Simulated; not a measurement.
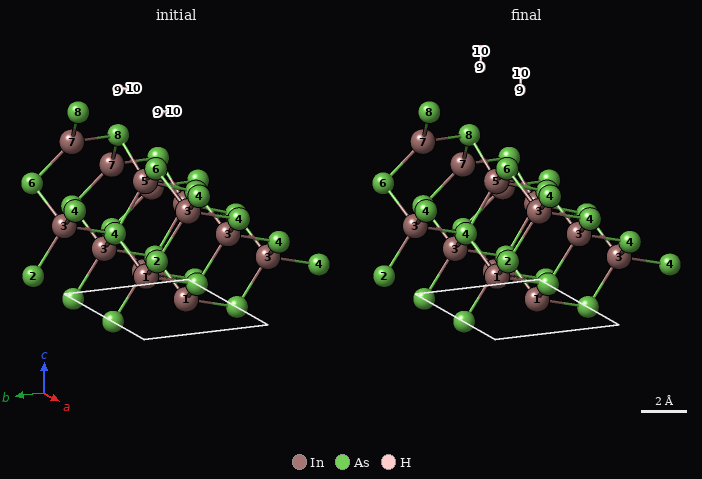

The structure of a slab of composition In2As2H (cut from the F-43m phase) before (left) and after (right) a constrained relaxation, at one scale.

The picture is a ball-and-stick view of the 2 × 1 repeat of the cell, outlined in the plane, without the vacuum, seen from a free direction.

Case: H2 put at a top As site. The slab is the (1 1 0) face of InAs with H2 on it. 4 atoms are held fixed.

All numbers below come from DFT PBEsol, scalar-relativistic, plane waves, PAW.

Input
```yaml
crystal:
  lattice:
    - [4.3044884345, 0.0, 0.0]
    - [0.0, 6.0874659231, 0.0]
    - [0.0, 0.0, 25.4567326517]
  atoms:
    - { symbol: In, position: [0.5, 0.5, 0.3338998809] }
    - { symbol: As, position: [0.0, 0.25, 0.3338998809] }
    - { symbol: In, position: [0.0, 0.0, 0.4184450677] }
    - { symbol: As, position: [0.5, 0.75, 0.4184450677] }
    - { symbol: In, position: [0.5, 0.5069416486, 0.5076704862] }
    - { symbol: As, position: [0.0, 0.2589646902, 0.5027477949] }
    - { symbol: In, position: [0.0, -0.0614638725, 0.5698342535] }
    - { symbol: As, position: [0.5, 0.7253852633, 0.5973610945] }
    - { symbol: H, position: [0.5, 0.7253852633, 0.6798540062] }
    - { symbol: H, position: [0.5032156897, 0.6022022728, 0.6798540062] }
basis:
  ecutwfc: 420
kpoints:
  mp_grid: { grid: [7, 5, 1] }
hamiltonian:
  xc: pbesol
scf:
  occupations: { method: gaussian, width: 0.1 }
output:
  forces: true
  eigenvalues: true
relax:
  adjacent_minimum: "off"
  f_tol: 0.03
  max_steps: 70
  constraints: [{ sites: [0, 1, 2, 3] }]
efield:
  axis: 3
  dipole_correction: true
  ramp_width: 0.04
```

Launched with:
```bash
dft run input.yaml --threads 4 --pin off --max-ram 10240MiB --backend cpu --events-out ev --progress --plain --runs-dir out
```

### Summarise the run.

After 16 accepted moves (22 points after the start) the energy has fallen by 0.809 eV per cell of the calculation. The largest force component left free by the constraints goes from 1.6 to 0.0079 eV/Å. The line search rejected the trial steps at points 9, 11, 16, 17, 21 of the run, counted from 0. 1 step only repeated the SCF at the same geometry. The forces were under the threshold at step 15 (counted from 0), but the run went on from there. H10 moves most: 1.75 Å along the normal (+c). By element the largest moves are H 1.75 Å, In 0.01 Å, As 0.01 Å. The cell stays as it was. Near-neighbour distances that change, for instance: As8–H9 2.100 → 3.132 Å, H9–H10 0.750 → 0.761 Å.

Limits of the set-up: the periodic images lie only 4.3 Å apart, so the values are limited by the cell's size.

Cost: the PBEsol relaxation behind this (10 atoms in its input) took 2.8 min (wall time) on 4 threads of AMD EPYC 9R45 (Zen 5), with a peak memory of 1.8 GiB. The host was shared, and the program was a development build.
